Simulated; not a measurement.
InAs

The calculation's input:

```
crystal:
  lattice:
    - [-2.1251924854, -3.6809413606, 0.0]
    - [2.1251924854, -3.6809413606, 0.0]
    - [0.0, -3.6809413606, 13.7269154001]
  atoms:
    - { symbol: In, position: [0.253710104, 0.253710104, 0.1592464587] }
    - { symbol: In, position: [-0.0008429946, -0.0008429946, 0.668352656] }
    - { symbol: In, position: [0.2052137894, 0.2052137894, 0.9229057546] }
    - { symbol: In, position: [0.459766888, 0.459766888, 0.4137995573] }
    - { symbol: As, position: [0.1584289193, 0.1584289193, 0.349808828] }
    - { symbol: As, position: [-0.0961241793, -0.0961241793, 0.8589150253] }
    - { symbol: As, position: [0.619038802, 0.619038802, 0.0952557294] }
    - { symbol: As, position: [0.3644857033, 0.3644857033, 0.6043619267] }
basis:
  ecutwfc: 420
kpoints:
  mp_grid: { grid: [11, 11, 3] }
hamiltonian:
  xc: lda
  pseudopotentials: { kind: paw, paw: { folder: soft_1 } }
scf:
  occupations: { method: gaussian, width: 0.15 }
output:
  forces: true
  stress: true
  eigenvalues: true
  write_density: true
  write_potential: true
  elf: true
  volumetric_format: npy
```

Command:

```sh
dft run input.yaml --threads 4 --pin off --max-ram 8192MiB --backend cpu --events-out ev --progress --plain --runs-dir out
```

Below, planes, directions and counts refer to the conventional cell (a = 7.36 Å, b = 4.25 Å, c = 14.21 Å, α = 90.00°, β = 105.01°, γ = 90.00°).

Space group Cm; a cell that goes back to a database of computed crystals (as listed there, or changed since), not necessarily the ambient phase; not relaxed (largest force 0.8 eV/Å); PAW files of the earlier set (soft_1).

Computed with an electronic-structure code, DFT LDA, scalar-relativistic, plane waves, PAW.

Question: What will maps of the valence pseudo-density and electron localisation function show?

Answer: In–As (2.62 Å): ρ at the midpoint is about 0.41 e/Å³; the ELF peaks at about 0.75 between the atoms.

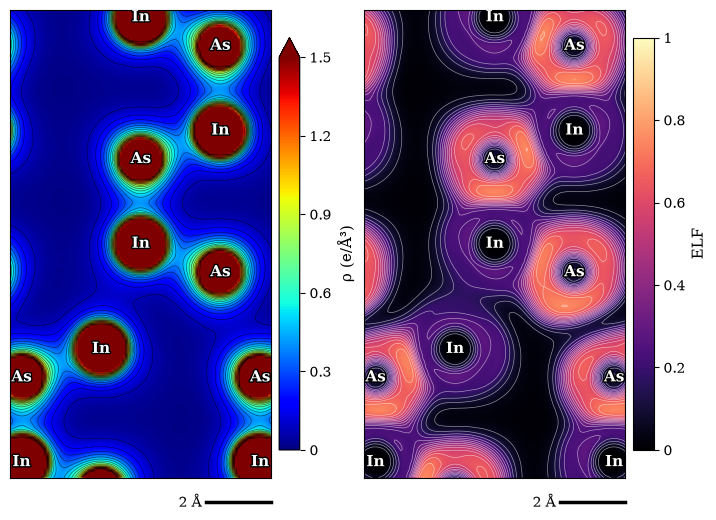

Computed valence pseudo-density and electron localisation function on the (010) plane of the conventional cell, in this order. 

Run time: the LDA single point behind this (8 atoms in its input) took 91 s of wall time on 4 threads of Arm Neoverse N1, with a peak memory of 1.3 GiB. The host was shared with other jobs. The program was a development build.
